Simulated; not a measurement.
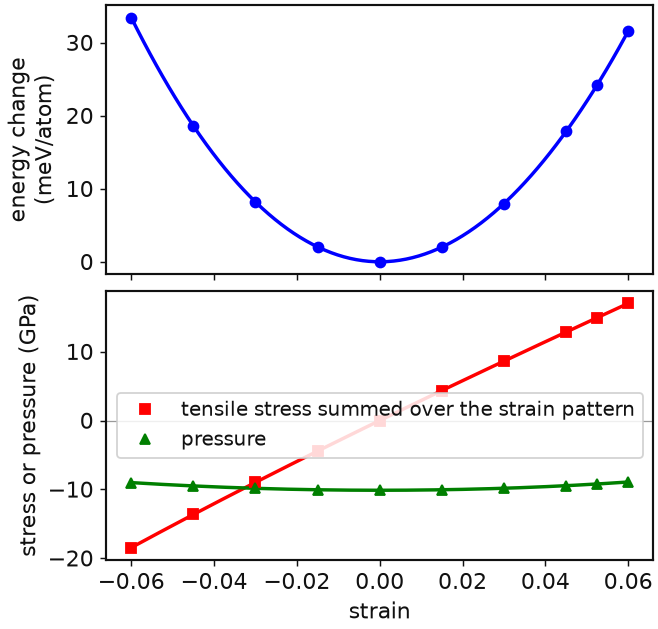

Calculation: homogeneous strain of a crystal along one Voigt pattern with engineering shear, fractional coordinates fixed, by plane-wave density functional theory with PAW datasets, free energies less that of the undisturbed cell, pressure positive in compression; scalar-relativistic. Level: LDA, no spin polarisation.

- wave cutoff: 420 eV
- k mesh: 12×12×12
- occupations: Fermi–Dirac
- smearing width: 0.02 eV
- k shift: (0, 0, 0) (mesh steps)
- start: as given
- strain pattern: (1, -1, 0, 0, 0, 0) (xx yy zz yz xz xy with engineering shear)

Starting cell:
```xyz
3
Lattice="1.6048 0.9265 3.4940 -1.6048 0.9265 3.4940 0.0000 -1.8530 3.4940" Properties=species:S:1:pos:R:3 pbc="T T T"
Mg    0.0000    0.0000    0.0000
O     0.0000    0.0000    4.4945
O     0.0000    0.0000    5.9874
```

Caption: Energy change, tensile stress summed over the strain pattern and pressure against strain for MgO₂, space group R-3m (No. 166).

The energy rises on both sides of the starting structure, which is therefore the lowest of these points. The energy change is 33.44 meV/atom at strain −0.0600 and 31.59 meV/atom at 0.0600; the lowest computed point is at strain 0.0000 (0.00 meV/atom), and no other minimum shows. The tensile stress summed over the strain pattern rises from −18.5 GPa at strain −0.0600 to 17.0 GPa at 0.0600, and changes sign near 0.000. The pressure goes from −9.018 GPa at strain −0.0600 to −8.930 GPa at 0.0600, not monotonically, with a low of −10.130 GPa at 0.0000. The slope of tensile stress is 293 GPa.

Caveats: reference crystal is not relaxed.

Run times: 10 of the runs behind this (LDA single point; inputs of 3 atoms) needed 4.6 to 12 s of wall time each (median 11 s), on one thread of Arm Neoverse V1. Launch command: `dft run input.yaml --threads 1 --pin off --max-ram 2560MiB --backend cpu --events-out ev --progress --plain --runs-dir out`. The hosts were shared with other jobs. The program was a development build.
